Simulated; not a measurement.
## W$_{3}$Si: a failed or faulty run and its cure

System: W$_{3}$Si (4 atoms in the cell).
Method of run A: DFT, PBEsol, plane waves, PAW, no spin polarisation.

The structure derives from a Materials Project entry. Some settings of this run were made unusual or wrong on purpose. Text and figures count atoms from 1; the logs count them from 0 in places.

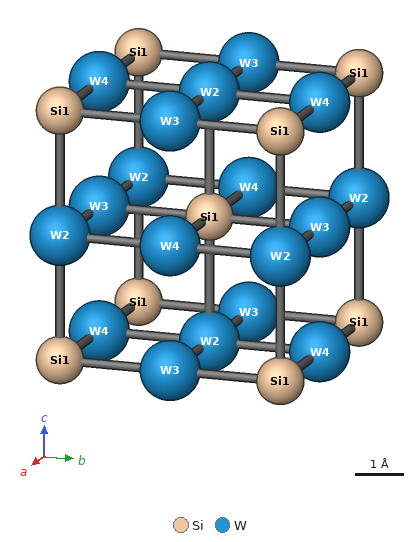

The input geometry (ball-and-stick view of the cell 2 times as large as that of the calculation, set on its symmetry axes, seen slightly off an axis; atoms are numbered from 1 in the order of the input). An atom can appear more than once, as a periodic image. Near neighbours in the periodic cell (some may lie outside the picture): Si has 6 W at 2.45 to 2.71 Å; W has 2 Si at 2.71 Å and 4 W at 2.45 Å; W has 2 Si at 2.45 Å and 2 W at 2.45 Å.

Input, run A:
```yaml
crystal:
  lattice:
    - [-2.4483355223, 2.4483355223, 2.7060550509]
    - [2.4483355223, -2.4483355223, 2.7060550509]
    - [2.4483355223, 2.4483355223, -2.7060550509]
  atoms:
    - { symbol: Si, position: [0.0, 0.0, 0.0] }
    - { symbol: W, position: [0.5, 0.5, 0.0] }
    - { symbol: W, position: [0.5, 0.0, 0.5] }
    - { symbol: W, position: [0.0, 0.5, 0.5] }
basis:
  ecutwfc: 420
kpoints:
  mp_grid: { grid: [1, 1, 1] }
hamiltonian:
  xc: pbesol
scf:
  occupations: { method: gaussian, width: 0.15 }
  max_iter: 75
output:
  forces: true
  eigenvalues: true
  stress: true
```

Command:
```bash
dft run input.yaml --threads 2 --pin off --max-ram 5120MiB --backend cpu --events-out ev --progress --plain --runs-dir out
```

Hardware: 2 threads of Intel Xeon @ 2.50GHz (Skylake/Cascade Lake), 189 GiB of memory available, shared host.

Output, shortened to warnings, some set-up lines, iterations and results (run A):
```
Basis set: ecut = 420 eV, 1277 PW (Γ), exchange–correlation on 60×60×60 points (8 copies of the dense FFT grid, shifted against one another)
Symmetry: 16 space group operations
k-points: 1
Initial density: superposition of atomic densities (neutral atoms: chi_scale 0, normalization atom), corrected by the library's trained network
[...]
SCF iter   1: F=—  HF=-31387.764808 eV  |F-HF|=—  |Δ(HF+E_count)|=         —  Δρ=9.87e-2  dr2=1.55e1  ethr=1.77e-3  ⟨swp⟩=5.0  Hψ=115  notcnv=0
SCF iter   2: F=—  HF=-31384.537435 eV  |F-HF|=—  |Δ(HF+E_count)|=    3.23e0  Δρ=6.19e-2  dr2=3.83e0  ethr=1.77e-3  ⟨swp⟩=3.0  Hψ=69  notcnv=0
SCF iter   3: F=—  HF=-31384.000299 eV  |F-HF|=—  |Δ(HF+E_count)|=   5.37e-1  Δρ=5.91e-2  dr2=4.81e0  ethr=1.77e-3  ⟨swp⟩=3.0  Hψ=62  notcnv=0
SCF iter   4: F=—  HF=-31384.620010 eV  |F-HF|=—  |Δ(HF+E_count)|=   6.20e-1  Δρ=1.45e-1  dr2=2.40e1  ethr=1.77e-3  ⟨swp⟩=2.0  Hψ=44  notcnv=0  recentre
SCF iter   5: F=—  HF=-31383.602531 eV  |F-HF|=—  |Δ(HF+E_count)|=    1.02e0  Δρ=3.13e-2  dr2=8.14e-1  ethr=1.77e-3  ⟨swp⟩=2.0  Hψ=45  notcnv=0
[... 6 lines ...]
SCF iter  12: F=—  HF=-31383.508740 eV  |F-HF|=—  |Δ(HF+E_count)|=   7.21e-6  Δρ=1.62e-4  dr2=3.20e-5  ethr=7.36e-8  ⟨swp⟩=2.0  Hψ=29  notcnv=0
SCF iter  13: F=—  HF=-31383.508739 eV  |F-HF|=—  |Δ(HF+E_count)|=   1.13e-6  Δρ=7.05e-5  dr2=5.75e-6  ethr=6.95e-8  ⟨swp⟩=1.0  Hψ=28  notcnv=0
SCF iter  14: F=—  HF=-31383.508738 eV  |F-HF|=—  |Δ(HF+E_count)|=   2.78e-7  Δρ=1.84e-5  dr2=4.24e-7  ethr=1.25e-8  ⟨swp⟩=1.0  Hψ=28  notcnv=0
SCF iter  15: F=-31383.508738 eV  HF=-31383.508738 eV  |F-HF|=1.22e-8  |Δ(HF+E_count)|=   2.10e-8  Δρ=3.50e-6  dr2=1.49e-8  ethr=2.17e-10  ⟨swp⟩=3.0  Hψ=96  notcnv=0
SCF 1 converged in 15 iterations: F = -31383.508738 eV  dr2 = 1.49e-8
SCF converged after 15 iterations
Free energy (F): -31383.508738 eV
Harris-Foulkes:  -31383.508738 eV  (|F-HF|=1.22e-8)
Internal energy: -31383.116675 eV  (E = F + TS)
E sigma→0 (E₀):  -31383.312707 eV
Entropy (-TS):   -0.392063 eV (-98.016 meV/atom)
Fermi energy:    19.539317 eV
--- Per-component energies (eV) ---
  E_band       = -376.721257
  E_kinetic    = 1395.894327
  E_local      = -2522.056119  (includes V_loc(G=0)·N_el)
  E_nonlocal   = 47.078231
  E_hartree    = 925.109863
  E_xc         = -850.122791
  E_vxc        = -763.058779  (∫ρ·V_xc dr)
  E_paw        = -25808.937961  (= ΣΔE_a)
  E_vpaw       = -384.799737  (= ΣTr[D̂ρ^β])
  E_aug_tail   = -0.000177  (compensation charges beyond the density's cutoff)
  E_ewald      = -4570.778984
  E_core_change = 0.696937  (= ΣΔE_core)
  E_smearing   = -0.392063  (= −TS)
  E_closure    = -0.000000  (closes the sum)
  Σ components = -31383.508738   (vs F -31383.508738, Δ=0.00e0)
--- Forces (eV/Å), atoms counted from 1 ---
  atom   1  Si     0.00000000     0.00000000    -0.00000000
  atom   2  W      0.00000000     0.00000000    -0.00000000
  atom   3  W      0.00000000    -0.00000000     0.00000000
  atom   4  W     -0.00000000     0.00000000    -0.00000000
  max |Σ_I F_I| component: 6.20e-25 eV/Å
--- Stress (GPa, compression-positive) ---
       14.665724       0.000000       0.000000
        0.000000      14.665724       0.000000
        0.000000       0.000000     -20.542559
  P = ⅓ Tr σ = 2.9296 GPa (29.296 kbar)
```

What should be changed in this input?

Answer. A setting was made wrong on purpose: one k-point for a small cell (`kpoints.mp_grid.grid`). One point cannot sample the zone of a small cell. The program still converged; that alone doesn't make its numbers results for the intended system.

A run of the same system that converges differs from this input as follows (lines with − go, lines with + come):
```diff
-  mp_grid: { grid: [1, 1, 1] }
+  mp_grid: { grid: [14, 14, 14] }
-  max_iter: 75
```

Output, shortened to warnings, some set-up lines, iterations and results (run B):
```
Basis set: ecut = 420 eV, 1277 PW (Γ), exchange–correlation on 60×60×60 points (8 copies of the dense FFT grid, shifted against one another)
Symmetry: 16 space group operations
k-points: 244 of 2744
Initial density: superposition of atomic densities (neutral atoms: chi_scale 0, normalization atom), corrected by the library's trained network
[...]
SCF iter   1: F=—  HF=-31385.056128 eV  |F-HF|=—  |Δ(HF+E_count)|=         —  Δρ=9.68e-3  dr2=7.30e-2  ethr=1.77e-3  ⟨swp⟩=5.0  Hψ=29072  notcnv=0
SCF iter   2: F=—  HF=-31385.046485 eV  |F-HF|=—  |Δ(HF+E_count)|=   9.64e-3  Δρ=5.01e-3  dr2=1.79e-2  ethr=1.59e-4  ⟨swp⟩=1.0  Hψ=8784  notcnv=0
SCF iter   3: F=—  HF=-31385.043499 eV  |F-HF|=—  |Δ(HF+E_count)|=   2.99e-3  Δρ=4.77e-4  dr2=8.17e-5  ethr=3.89e-5  ⟨swp⟩=2.1  Hψ=8534  notcnv=0
SCF iter   4: F=—  HF=-31385.043506 eV  |F-HF|=—  |Δ(HF+E_count)|=   6.91e-6  Δρ=6.91e-5  dr2=2.52e-6  ethr=1.78e-7  ⟨swp⟩=2.5  Hψ=12233  notcnv=0
SCF iter   5: F=-31385.043506 eV  HF=-31385.043506 eV  |F-HF|=1.06e-8  |Δ(HF+E_count)|=   1.13e-8  Δρ=1.30e-5  dr2=6.98e-8  ethr=5.47e-9  ⟨swp⟩=2.1  Hψ=9190  notcnv=0
SCF iter   6: F=-31385.043506 eV  HF=-31385.043506 eV  |F-HF|=3.64e-11  |Δ(HF+E_count)|=   1.50e-9  Δρ=1.84e-6  dr2=1.53e-9  ethr=1.52e-10  ⟨swp⟩=3.2  Hψ=24509  notcnv=0
SCF 1 converged in 6 iterations: F = -31385.043506 eV  dr2 = 1.53e-9
SCF converged after 6 iterations
Free energy (F): -31385.043506 eV
Harris-Foulkes:  -31385.043506 eV  (|F-HF|=3.64e-11)
Internal energy: -31384.997389 eV  (E = F + TS)
E sigma→0 (E₀):  -31385.020448 eV
Entropy (-TS):   -0.046117 eV (-11.529 meV/atom)
Fermi energy:    18.370914 eV
--- Per-component energies (eV) ---
  E_band       = -360.374882
  E_kinetic    = 1401.135789
  E_local      = -2544.594593  (includes V_loc(G=0)·N_el)
  E_nonlocal   = 45.542536
  E_hartree    = 944.080069
  E_xc         = -851.166687
  E_vxc        = -763.960953  (∫ρ·V_xc dr)
  E_paw        = -25809.912280  (= ΣΔE_a)
  E_vpaw       = -386.657346  (= ΣTr[D̂ρ^β])
  E_aug_tail   = -0.000176  (compensation charges beyond the density's cutoff)
  E_ewald      = -4570.778984
  E_core_change = 0.696937  (= ΣΔE_core)
  E_smearing   = -0.046117  (= −TS)
  E_closure    = -0.000000  (closes the sum)
  Σ components = -31385.043506   (vs F -31385.043506, Δ=0.00e0)
--- Forces (eV/Å), atoms counted from 1 ---
  atom   1  Si    -0.00000000     0.00000000     0.00000000
  atom   2  W      0.00000000     0.00000000     0.00000000
  atom   3  W      0.00000000     0.00000000     0.00000000
  atom   4  W      0.00000000     0.00000000    -0.00000000
  max |Σ_I F_I| component: 3.90e-29 eV/Å
--- Stress (GPa, compression-positive) ---
       30.288578       0.000000      -0.000000
        0.000000      30.288578      -0.000000
       -0.000000       0.000000     -10.537652
  P = ⅓ Tr σ = 16.6798 GPa (166.798 kbar)
```

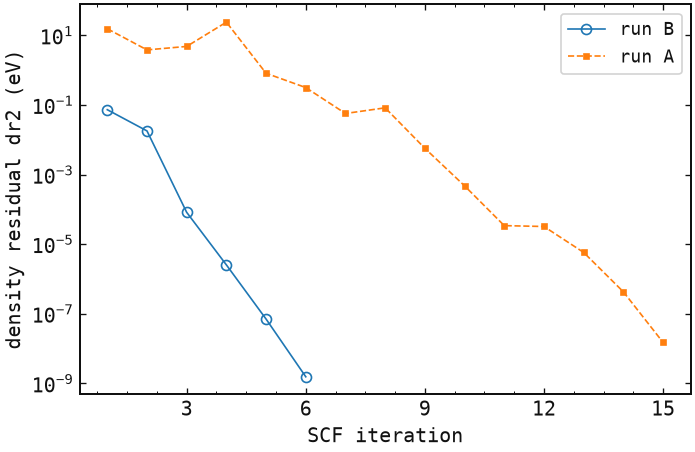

Convergence of the two runs: density residual dr2 against the SCF iteration. Run B takes 6 iterations in all, and run A takes 15.

The two runs side by side:

| quantity | run A | run B |
| --- | --- | --- |
| outcome | converged | converged |
| free energy per atom (eV) | −7845.8772 | −7846.2609 |
| energy per atom, smearing taken to zero (eV) | −7845.8282 | −7846.2551 |
| gap on the mesh (eV) | 0.00 | 0.00 |
| pressure (GPa) | 2.93 | 16.68 |
| largest force (eV/Å) | 0.000 | 0.000 |
| SCF iterations | 15 | 6 |
| irreducible k-points | 1 | 244 |
| plane waves at Γ | 1277 | 1277 |
| wall time (shared host) | 2.7 s | 19 s |

The free energy of run B is 383.7 meV per atom lower, which comes mainly from the change of mesh; a solver setting shouldn't move a converged energy. The pressure goes from 2.93 to 16.68 GPa. The SCF takes 6 iterations against 15. The irreducible k-points go from 1 to 244. On the same kind of shared host run B took about 7 times as long.

Notes on run B: Spin–orbit coupling is left out, which matters for W.
